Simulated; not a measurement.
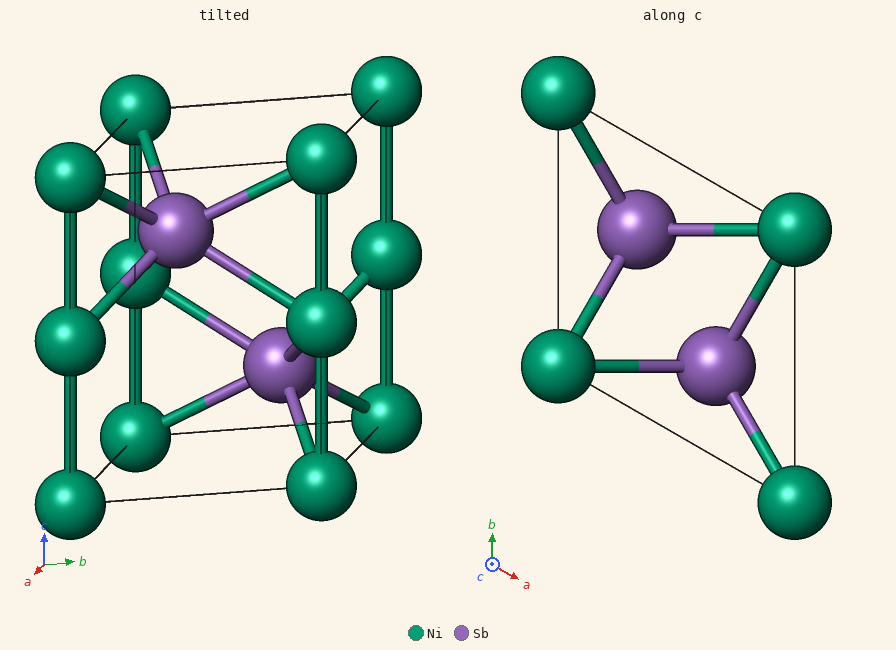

Structure drawing (ball-and-stick), viewed slightly off an axis and along the c axis. The frame is the conventional unit cell; atoms at its boundary are shown with their periodic copies.

NiSb, nickel arsenide (NiAs) type, space group P6_3/mmc (No. 194), a = 3.971 Å, b = 3.971 Å, c = 5.168 Å, α = 90.00°, β = 90.00°, γ = 120.00°. Provenance: a structure as deposited in the Crystallography Open Database. Earlier steps of the study, as a rule a relaxation of our own, may have changed the cell and positions, so they can lie some per cent off the listed ones. The program was used for an electronic-structure calculation on it.

This one geometry was computed with an electronic-structure code (DFT, plane waves, PAW) at four levels of theory: LDA, PBE with spin-orbit coupling, PBEsol and r2SCAN.

Question: Which level gives the highest pressure at this volume, and what does that say about its equilibrium volume?

Answer: Highest: PBE with spin-orbit coupling (0.0 GPa), which points to the largest equilibrium volume. Lowest, with the smallest volume: LDA (-8.8 GPa). Levels within 0.5 GPa of each other can't be told apart.

Question: How does the band gap change with the level of theory?

Answer: All levels give a metal.

Question: Collect the results in a table.

Answer:
| level | cutoff (eV) | k-mesh of the run's cell | gap (eV) | pressure (GPa) | absolute moment (μB/atom) |
| --- | --- | --- | --- | --- | --- |
| LDA | 420 | 10×10×8 | metal | -8.8 | 0.00 |
| PBE with spin-orbit coupling | 420 | 10×10×8 | metal | 0.0 | 0.00 |
| PBEsol | 420 | 10×10×8 | metal | -5.5 | 0.00 |
| r2SCAN | 500 | 10×10×8 | metal | -3.4 | 0.00 |

Gaps are taken on the k-mesh, the band path or extra points of each run.

Wall times with 4 atoms in the input: LDA single point, 6.7 s; PBEsol single point, 7 s; r2SCAN single point, 34 s; PBE single point with spin-orbit coupling, 78 s. They ran on 4 threads of Arm Neoverse V2. Launch command: `dft run input.yaml --threads 4 --pin off --max-ram 7168MiB --backend cpu --events-out ev --progress --plain --runs-dir out`. The times give a sense of scale, and aren't a controlled comparison. The hosts were shared, and the program was a development build.
